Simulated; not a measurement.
System: MgS (space group Fm-3m).

Computed with an electronic-structure code: plane-wave DFT, no spin polarisation; energies at scaled volumes of the given cell, shape and fractions fixed, counted from the fit's minimum, third-order Birch-Murnaghan fit. All runs: no spin polarisation.

k mesh 6×6×6; occupations Fermi–Dirac; smearing width 0.05 eV; potentials built-in PAW; wave cutoff 420 eV; density cutoff 1680 eV.

Predict the energy against volume, with one curve for each functional. The cases: PBE0; HSE06.

The fitted equilibrium volumes, smallest first, are HSE06 17.520, PBE0 17.525 Å³/atom. The fitted bulk moduli, smallest first, are HSE06 80.1, PBE0 80.2 GPa.

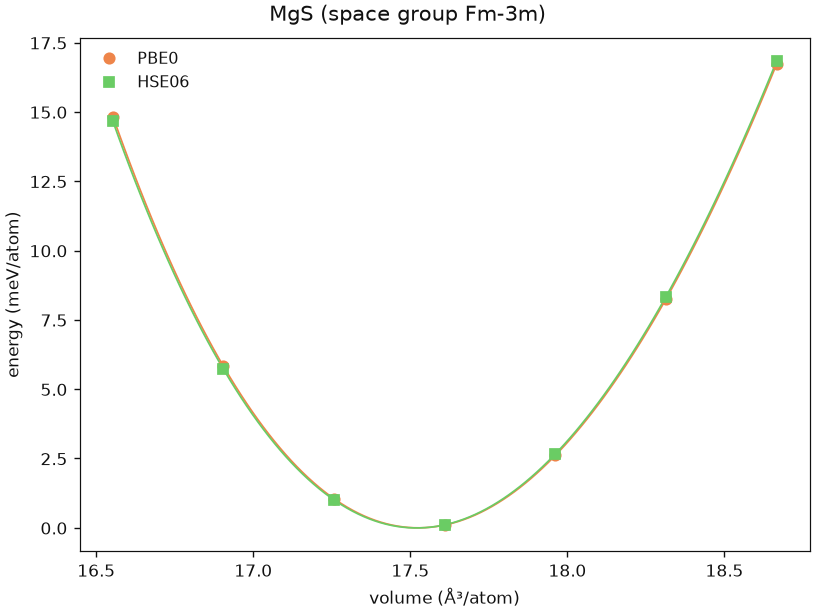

Timing: 16 timed runs behind this took 9 s to 2 min of wall time each (median 15 s), on 2 threads of AMD EPYC 7R13 (Zen 3), plus one NVIDIA H100 GPU for 14 of the runs. Shared hosts; development build.
